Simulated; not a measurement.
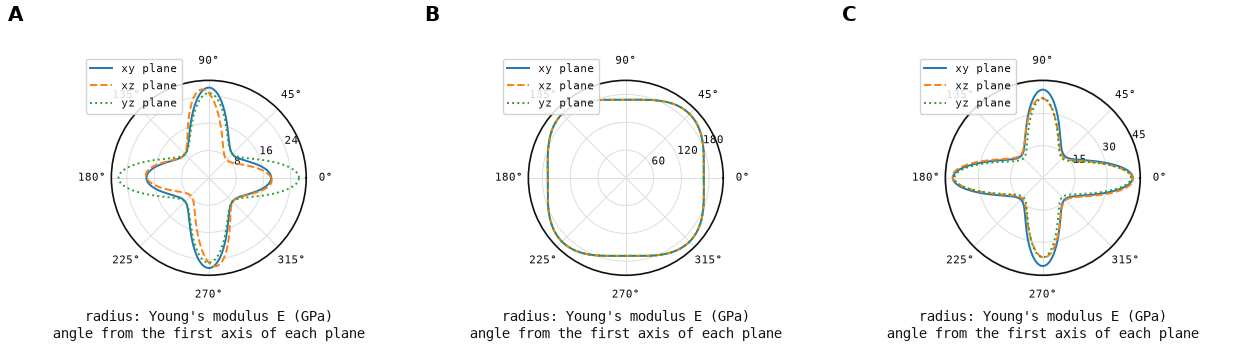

Each panel shows the Young's modulus as a function of direction in the xy, xz and yz planes for one of these solids: H₆PbCI₃N, Pm (No. 6), 20.9 Å³/atom, ions relaxed; H₆PbCNCl₃, Pm (No. 6), 15.2 Å³/atom, ions relaxed; Ta, Im-3m (No. 229), 17.5 Å³/atom, ions relaxed.

Method: elastic stress-strain coefficients at zero temperature from small strains of the given cell, Voigt order xx yy zz yz xz xy, Cartesian axes of the cell vectors; plane waves with PAW datasets, Γ-centred k mesh. Level: PBEsol, no spin polarisation.

**Which panel belongs to which solid?**

A is H₆PbCI₃N (E along x, y, z: 18.3, 26.4, 24.9 GPa); B is Ta (E along x, y, z: 168, 168, 168 GPa); C is H₆PbCNCl₃ (E along x, y, z: 41.9, 41.1, 37 GPa).

For Ta, limits of the calculation: metal sensitive to the k mesh.

Time and hardware: 3 timed runs behind this (PBEsol elastic-constant) needed 33 s to 29 min of wall time each, on 1 to 4 threads of various AMD EPYC and Arm Neoverse processors. The hosts were shared with other jobs. The program was a development build.
